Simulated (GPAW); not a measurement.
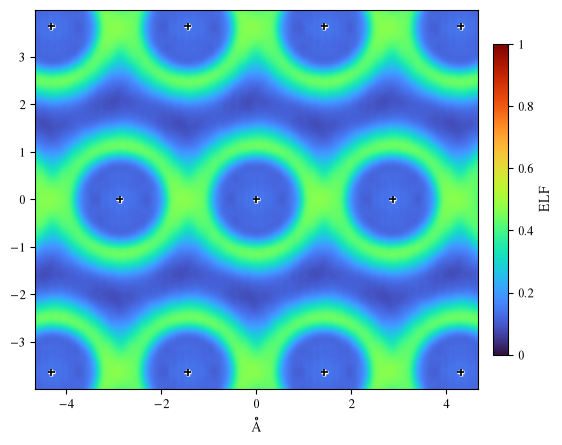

The ELF on a plane through atoms (crosses mark nuclei in the plane).

These are results of Kohn-Sham DFT of a periodic cell, PBE, GPAW PAW data sets (gpaw-data 1.2.1) (GPAW), not measurements.

Candidates:
A. Ge, a = 4.99 Å, b = 5.30 Å, c = 2.87 Å, α = 90.00°, β = 90.00°, γ = 90.00°. Space group Imma; a cell that goes back to a database of computed crystals (as listed there, or changed since), not necessarily the ambient phase.
B. ZrS, a = 5.25 Å, b = 5.25 Å, c = 5.25 Å, α = 90.00°, β = 90.00°, γ = 90.00°. Space group Fm-3m; computed pressure about −3 GPa in this cell.
C. Ba$_{2}$NF, a = 4.11 Å, b = 4.11 Å, c = 5.60 Å, α = 90.00°, β = 90.00°, γ = 90.00°. Space group P4/mmm; a cell that goes back to a database of computed crystals (as listed there, or changed since), not necessarily the ambient phase.

Which candidate gave the map?

Answer. Candidate A: Ge on the (110) plane of the conventional cell, which holds Ge. Ge–Ge (2.87 Å): the ELF is about 0.45 at the midpoint.

Time and hardware: 3 timed runs behind this (inputs of 2 to 4 atoms) took 6.6 to 72 s of wall time each, on one thread of various AMD EPYC and Intel Xeon processors. The hosts were shared with other jobs, which can slow a run.
